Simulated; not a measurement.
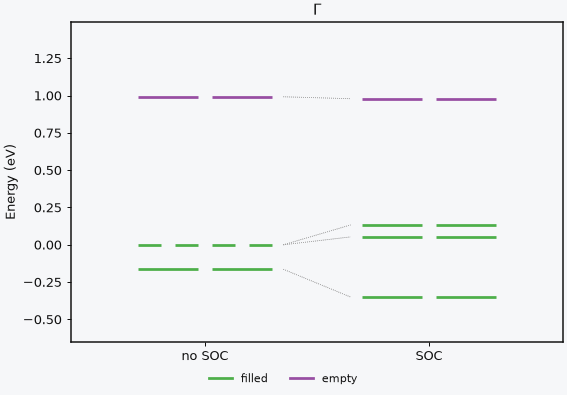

Levels at Γ, each bar one state with spin counted. Zero is the valence top without spin-orbit coupling, and the two sets are aligned on the mean of the six top valence states at Γ.

System: wurtzite CuI, space group P6_3mc (No. 186), 4 atoms in the cell; a = 4.310 Å, c = 7.090 Å (hexagonal axes). Run without spin-orbit coupling: PBEsol, all-electron LAPW, 5×5×3 k mesh, Fermi-Dirac smearing of 0.05 eV. Run with it: PBEsol, all-electron LAPW, relativistic spinors, 5×5×3 k mesh, Fermi-Dirac smearing of 0.05 eV. Neither carries moments.

Q: How does spin-orbit coupling change the valence top at Γ?

A: Without it a twofold level lies 0.164 eV above a single one. The coupling mixes them into three pairs, the lower two 0.080 and 0.483 eV under the top one.

Q: What happens to the direct gaps?

A: The vertical gap goes from 0.99 to 0.85 eV at Γ.

LDA, GGA and most meta-GGA functionals understate gaps. The usual form of CuI is zincblende.

Wall time of the runs with 4 atoms in the input: PBEsol band structure, 44 s; PBEsol band structure with spin-orbit coupling, 4.4 min. They ran on 2 threads of Arm Neoverse V1. The times give a sense of scale, and aren't a controlled comparison. The hosts were shared, so the times are rough. The program was a development build.
